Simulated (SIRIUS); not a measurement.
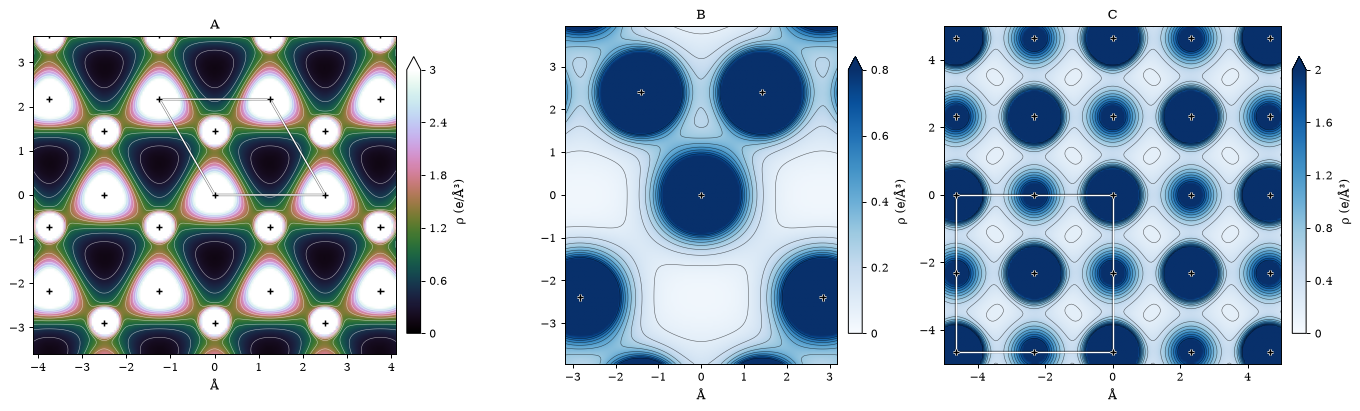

The total electron density of 3 systems, each on a plane through atoms (crosses mark nuclei in the plane).

Computed with SIRIUS 7.12.0, Kohn-Sham DFT of a periodic cell, PBE, all-electron FP-LAPW.

System 1: HfC, the (100) plane of the conventional cell. Space group Fm-3m.

```xyz
8
Lattice="4.6500 0.0000 0.0000 0.0000 4.6500 0.0000 0.0000 0.0000 4.6500" Properties=species:S:1:pos:R:3 pbc="T T T"
Hf    2.3250    0.0000    0.0000
Hf    0.0000    2.3250    0.0000
Hf    0.0000    0.0000    2.3250
Hf    2.3250    2.3250    2.3250
C     0.0000    0.0000    0.0000
C     2.3250    2.3250    0.0000
C     2.3250    0.0000    2.3250
C     0.0000    2.3250    2.3250
```

System 2: TePd, the (110) plane of the conventional cell. Space group P6₃/mmc.

```xyz
4
Lattice="4.1521 0.0000 0.0000 -2.0760 3.5958 0.0000 0.0000 0.0000 5.6719" Properties=species:S:1:pos:R:3 pbc="T T T"
Te    2.0761    1.1986    4.2539
Te    0.0000    2.3972    1.4180
Pd    0.0000    0.0000    2.8359
Pd    0.0000    0.0000    0.0000
```

System 3: BN, the (001) plane of the conventional cell. Space group R3m; a cell that goes back to a database of computed crystals (as listed there, or changed since), not necessarily the ambient phase.

> Match each panel to its system.

Panel A is system 3, BN: the plane holds N and B. B–N (1.44 Å): ρ is about 1.8 e/Å³ halfway. Panel B is system 2, TePd: the plane holds Te and Pd. Te–Pd (2.79 Å): the density is about 0.35 e/Å³ at the midpoint. Panel C is system 1, HfC: the plane holds Hf and C. Hf–C (2.33 Å): ρ at the midpoint is about 0.48 e/Å³.

Wall times: PBE band structure (2 atoms), 2 min; PBE single point (2 runs, 2 to 4 atoms), 3 to 3.8 min each. They ran on one thread of Arm Neoverse V1. The times give a sense of scale, and aren't a controlled comparison. The hosts were shared with other jobs, which can slow a run.
